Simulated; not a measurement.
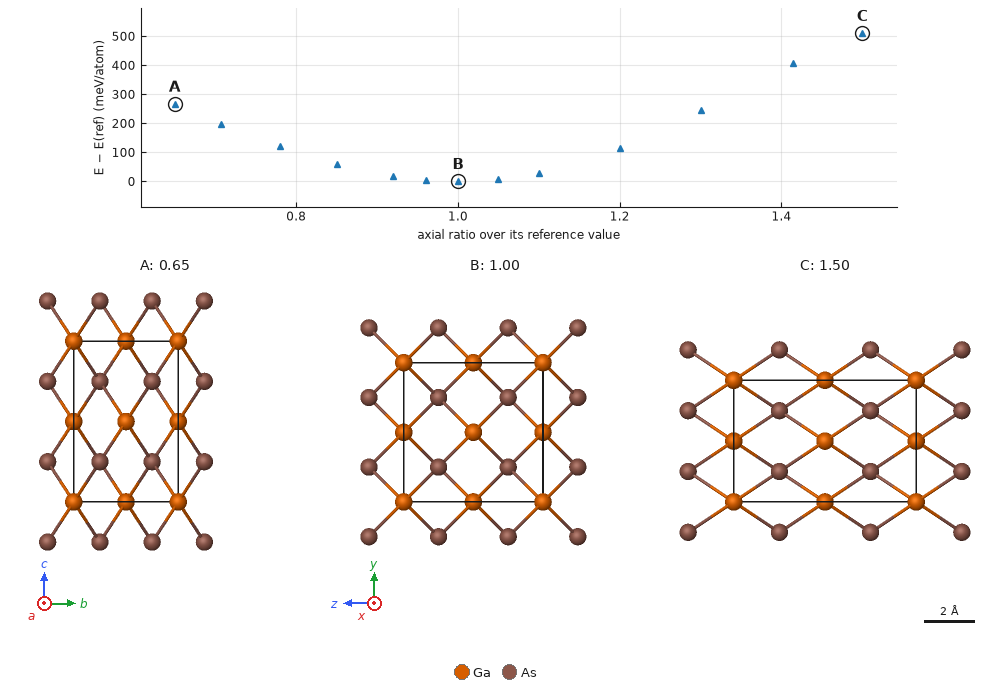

A crystal of GaAs (F-43m): the ratio of the cell's length along z to its lengths across, counted as 1 for the reference, is changed at fixed volume (a tetragonal or Bain path), with the atoms kept at their fractional coordinates. x, y and z are the Cartesian axes of the input. The lettered frames are marked on the plot. The picture is a ball-and-stick view of the conventional cell (4 times the calculation's cell), seen along the a axis. Lengths and directions refer to the drawn axes.

Theory: DFT PBEsol, scalar-relativistic, plane waves, PAW. Settings: plane-wave cutoff 420 eV; k-point mesh 12 × 12 × 12; occupations gaussian; smearing width 0.05 eV; no spin polarisation. Energies (free energies at the smearing named) are counted from the cell as listed in its source, which wasn't relaxed.

**What does the scan show?**

Of the computed points the lowest is at the relative ratio 1.00, 0 meV/atom. The end points stand at 266 meV/atom (0.65) and 510 meV/atom (1.50). The distortion takes the space group from F-43m to I-4m2. At the relative ratio 1.50 the cell of the drawing goes a 5.654 → 4.939 Å, b 5.654 → 7.408 Å, c 5.654 → 4.939 Å. The band gap on the mesh, 0.44 eV in the reference, closes at 0.65, 0.707, 0.78, 1.20, 1.30, 1.414, 1.50.

Cost: 13 of the runs behind this (PBEsol single point; inputs of 2 atoms) needed 2.1 to 4.6 s of wall time each (median 4 s), on one thread (processor not recorded). The program was a development build.
